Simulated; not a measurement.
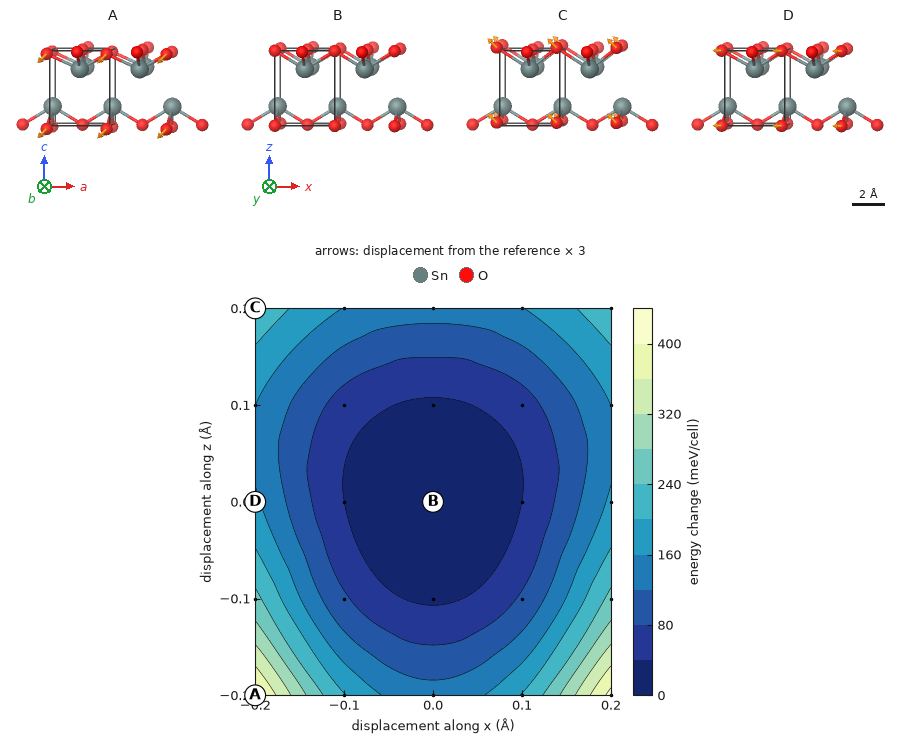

Energy scan for solid SnO (P4/nmm), in which an O atom (one in each cell of 4 atoms) is moved over the plane of the Cartesian directions x and z, all else fixed. The map is interpolated between the computed points (dots). The lettered frames are marked on it. The picture is a ball-and-stick view of the cell of the calculation, repeated 2 × 1 × 1 with one cell outlined, seen nearly along the normal of the scanned plane. Orange arrows: displacements from the reference.

All numbers below come from an electronic-structure code, DFT PBEsol, scalar-relativistic, plane waves, PAW. (plane-wave cutoff 420 eV; k-point mesh 12 × 12 × 10; occupations gaussian; smearing width 0.15 eV; no spin polarisation). Energies (free energies at the smearing named) are counted from the relaxed crystal.

Question: What does the map show?

Answer: In pairs of (displacement along x (Å); displacement along z (Å)): the lowest computed point lies at (0.00, 0.00) (0 meV/cell), the highest at (−0.20, −0.20), (0.20, −0.20) (413 meV/cell).  Over the ranges scanned the energy rises by about as much along both axes. The frames lie at A (−0.20, −0.20): 413 meV/cell, B (0.00, 0.00): 0 meV/cell, C (−0.20, 0.20): 228 meV/cell, D (−0.20, 0.00): 167 meV/cell.

The computed points:

Rows: displacement along x (Å); columns: displacement along z (Å); values in meV/cell.

```tsv
	−0.20	−0.10	0.00	0.10	0.20
−0.20	413	252	167	160	228
−0.10	203	87	40	65	159
0.00	137	35	0	35	137
0.10	203	87	40	65	159
0.20	413	252	167	160	228
```

Limits of the set-up: without a dispersion correction the spacing of layers or molecules that only dispersion holds together is unreliable.

Time and hardware: 13 of the runs behind this (PBEsol single point; inputs of 4 atoms) needed 4.5 to 20 s of wall time each (median 16 s), on 2 threads of Intel Xeon 6975P-C (Granite Rapids). Launch command: `dft run input.yaml --threads 2 --pin off --max-ram 5120MiB --backend cpu --events-out ev --progress --plain --runs-dir out`. The hosts were shared with other jobs. The program was a development build.
